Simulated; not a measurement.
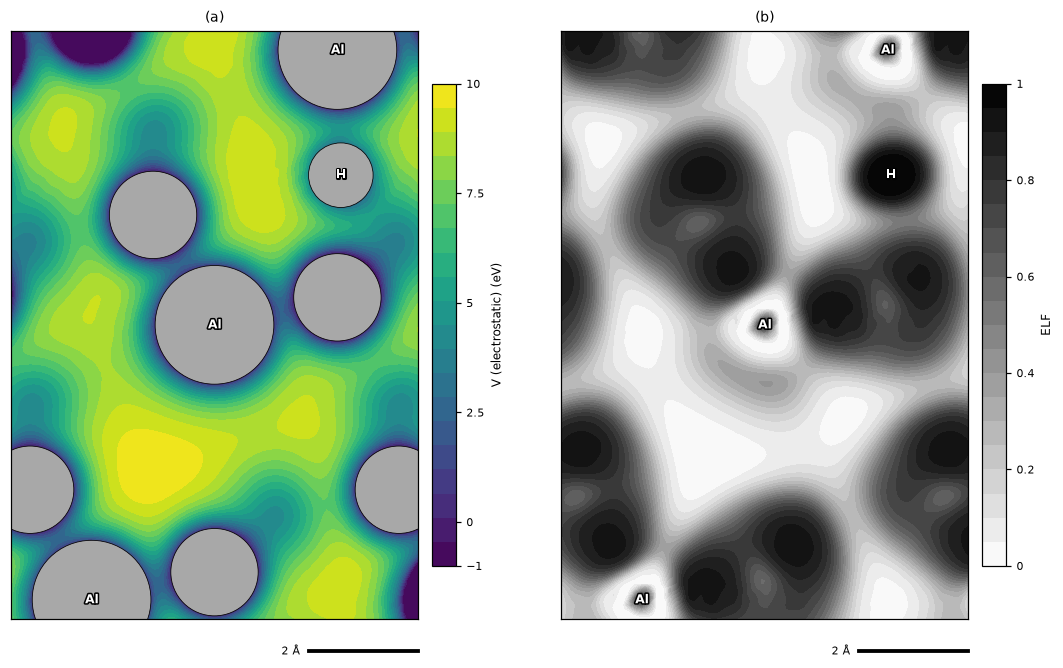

*Al₆P₆H (cell charge +1, with a compensating background) (cell with a defect). (a) electrostatic potential energy of an electron; (b) electron localisation function on the (101̄) plane of the calculation cell. Grey discs cover the atomic cores in the potential map.*

Not relaxed (largest force 0.8 eV/Å); PAW files of the earlier set (soft_1).

Theory: DFT PBE, scalar-relativistic, plane waves, PAW.

Core electrons are frozen (PAW), and the valence fields are smoothed inside the atomic spheres.

Input

```
crystal:
  lattice:
    - [-5.5065207324, -2.7532603662, 2.7532603662]
    - [-2.7532603662, 2.7532603662, 5.5065207324]
    - [-5.5065207324, 2.7532603662, -2.7532603662]
  atoms:
    - { symbol: Al, position: [0.1666666667, 0.6666666667, 0.5] }
    - { symbol: Al, position: [0.6666666667, 0.6666666667, 0.0] }
    - { symbol: Al, position: [0.5, 0.0, 0.5] }
    - { symbol: Al, position: [0.0, 0.0, 0.0] }
    - { symbol: Al, position: [0.3333333333, 0.3333333333, 0.0] }
    - { symbol: Al, position: [0.8333333333, 0.3333333333, 0.5] }
    - { symbol: P, position: [0.125, 1.0, 0.625] }
    - { symbol: P, position: [0.625, 1.0, 0.125] }
    - { symbol: P, position: [0.4583333333, 0.3333333333, 0.625] }
    - { symbol: P, position: [0.9583333333, 0.3333333333, 0.125] }
    - { symbol: P, position: [0.2916666667, 0.6666666667, 0.125] }
    - { symbol: P, position: [0.7916666667, 0.6666666667, 0.625] }
    - { symbol: H, position: [0.7569685067, 0.166639167, -0.2152674654] }
total_charge: 1
basis:
  ecutwfc: 420
kpoints:
  mp_grid: { grid: [4, 4, 4] }
hamiltonian:
  xc: pbe
  pseudopotentials: { kind: paw, paw: { folder: soft_1 } }
scf:
  occupations: { method: gaussian, width: 0.05 }
output:
  forces: true
  stress: true
  eigenvalues: true
  write_density: true
  write_potential: true
  elf: true
  volumetric_format: npy
```

Command:

```sh
dft run input.yaml --threads 4 --pin off --max-ram 8192MiB --backend cpu --events-out ev --progress --plain --runs-dir out
```

**Describe what can be read from this map.**

- The section cuts through Al and H sites.
- Atoms just off the plane (P, 0.6 Å away) can leave unmarked features too.
- Al–H (2.29 Å): the ELF climbs to about 1 towards the hydrogen.
- Outside the cores the potential energy rises away from the atoms and is highest about 2.3 Å from the nearest atoms; its zero is arbitrary.

Run time: the PBE single point behind this (13 atoms in its input) took 18 s on 4 threads of Arm Neoverse N1, with a peak memory of 0.65 GiB. The host was shared, so the time is rough. The program was a development build.
